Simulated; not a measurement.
System: HgTe, space group Fm-3m (No. 225).

Structure:
```yaml
crystal:
  lattice:
    - [0.00000, 3.07712, 3.07712]
    - [3.07712, 0.00000, 3.07712]
    - [3.07712, 3.07712, 0.00000]
  atoms:
    - { symbol: Hg, position: [0.00000, 0.00000, 0.00000] }
    - { symbol: Te, position: [0.50000, 0.50000, 0.50000] }
```

Computed with an electronic-structure code: deformation of a crystal at fixed volume, lengths along the axis scaled against those across it, fractional coordinates fixed, by plane-wave density functional theory with PAW datasets, free energies less that of the undisturbed cell, pressure positive in compression; scalar-relativistic. Level: PBE, no spin polarisation.

wave cutoff 420 eV; k mesh 8×8×8; occupations Gaussian; smearing width 0.15 eV; k shift (0, 0, 0) (mesh steps); start as given; path tetragonal; axis direction (0, 0, 1) (Cartesian unit vector).

Describe the result: the energy change and pressure against relative axial ratio. The relative axial ratio takes the values 0.650, 0.707, 0.780, 0.850, 0.920, 0.960, 1.000, 1.050, 1.100, 1.200, 1.300, 1.414, 1.500.

The energy change is 1387 meV/atom at relative axial ratio 0.650 and 372 meV/atom at 1.500; the lowest computed point is at relative axial ratio 1.000 (0 meV/atom), in a single well. The pressure goes from 28.9 GPa at relative axial ratio 0.650 to 15.1 GPa at 1.500, not monotonically, with a low of −0.3 GPa at 1.000, and changes sign near 0.96 and 1.05.

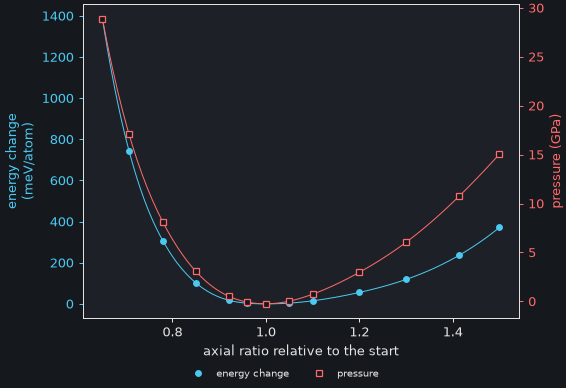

Keep in mind: coarse k mesh; reference crystal is not relaxed.

Time and hardware: 13 of the runs behind this (PBE single point; inputs of 2 atoms) needed 1.7 to 3.5 s of wall time each (median 3.1 s), on one thread of Arm Neoverse V2. Launch command: `dft run input.yaml --threads 1 --pin off --max-ram 2560MiB --backend cpu --events-out ev --progress --plain --runs-dir out`. The hosts were shared with other jobs. The program was a development build.
